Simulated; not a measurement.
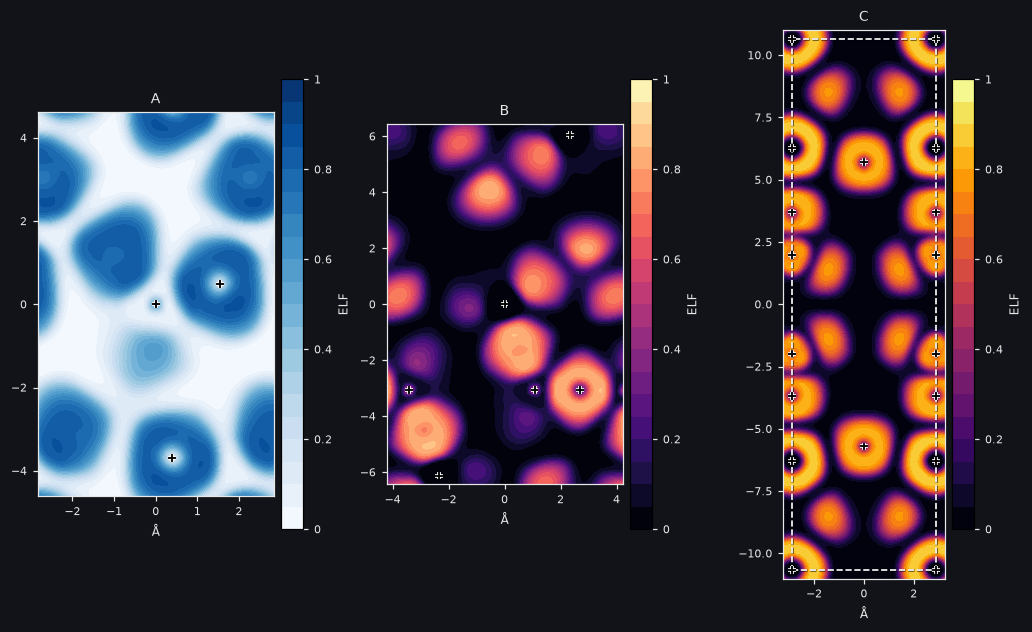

The ELF of 3 systems, each on a plane through atoms (crosses mark nuclei in the plane).

Computed with DFT, r2SCAN, plane-wave PAW, default files, scalar-relativistic.

System 1: SiO2, the (101) plane of the conventional cell. Space group P4₁2₁2; computed pressure about −4 GPa in this cell.

```
CELL_PARAMETERS angstrom
4.97270 0.00000 0.00000
0.00000 4.97270 0.00000
0.00000 0.00000 6.92570
ATOMIC_POSITIONS crystal
Si 0.30549 0.30549 0.00000
Si 0.19451 0.80549 0.25000
Si 0.69451 0.69451 0.50000
Si 0.80549 0.19451 0.75000
O 0.23645 0.11665 0.18516
O 0.38335 0.73645 0.43516
O 0.76355 0.88335 0.68516
O 0.61665 0.26355 0.93516
O 0.73645 0.38335 0.56484
O 0.88335 0.76355 0.31484
O 0.26355 0.61665 0.06484
O 0.11665 0.23645 0.81484
```

System 2: LiAlSi4O10, the (011) plane of the conventional cell. Space group P2/c; a cell that goes back to a database of computed crystals (as listed there, or changed since), not necessarily the ambient phase; computed pressure about −4 GPa in this cell.

System 3: Ba3V2O8, the (100) plane of the conventional cell. Space group R-3m; not relaxed (largest force 0.4 eV/Å); computed without spin polarisation.

```
Ba V O
1.0
     5.79067    0.00000    0.00000
    -2.89534    5.01487    0.00000
     0.00000    0.00000   21.32100
Ba V O
9 6 24
Direct
  0.00000 0.00000 0.00000
  0.66667 0.33333 0.33333
  0.33333 0.66667 0.66667
  0.00000 0.00000 0.20526
  0.66667 0.33333 0.53860
  0.33333 0.66667 0.87193
  0.66667 0.33333 0.12807
  0.33333 0.66667 0.46140
  0.00000 0.00000 0.79474
  0.33333 0.66667 0.07373
  0.00000 0.00000 0.40707
  0.66667 0.33333 0.74040
  0.33333 0.66667 0.25960
  0.00000 0.00000 0.59293
  0.66667 0.33333 0.92627
  0.00000 0.00000 0.32704
  0.66667 0.33333 0.66037
  0.33333 0.66667 0.99371
  0.66667 0.33333 0.00629
  0.33333 0.66667 0.33963
  0.00000 0.00000 0.67296
  0.49521 0.50479 0.23234
  0.16188 0.83812 0.56567
  0.82855 0.17145 0.89900
  0.49521 0.99043 0.23234
  0.16188 0.32376 0.56567
  0.82855 0.65709 0.89900
  0.00957 0.50479 0.23234
  0.67624 0.83812 0.56567
  0.34291 0.17145 0.89900
  0.17145 0.82855 0.10100
  0.83812 0.16188 0.43433
  0.50479 0.49521 0.76766
  0.65709 0.82855 0.10100
  0.32376 0.16188 0.43433
  0.99043 0.49521 0.76766
  0.17145 0.34291 0.10100
  0.83812 0.67624 0.43433
  0.50479 0.00957 0.76766
```

Question: Which map belongs to which system?

Answer: Panel A is system 1, SiO2: the plane holds Si and O. Si–O (1.62 Å): the ELF peaks at about 0.85 between the atoms; a polar covalent bond. Panel B is system 2, LiAlSi4O10: the plane holds Al, Si and O. Si–O (1.62 Å): the ELF peaks at about 0.85 between the atoms (a shared but strongly polarised pair). Panel C is system 3, Ba3V2O8: the plane holds Ba, V and O. V–O (1.71 Å): the ELF peaks at about 0.80 in the valence shell of O, 0.5 Å from its nucleus, and is about 0.30 at the midpoint.

Timing: 3 timed runs behind this (inputs of 12 to 32 atoms) took 35 to 47 s of wall time each, on one thread of various AMD EPYC and Intel Xeon processors. Launch command: `dft run input.yaml --threads 1 --pin off --max-ram 2560MiB --backend cpu --events-out ev --progress --plain --runs-dir out`. The hosts were shared with other jobs. The program was a development build.
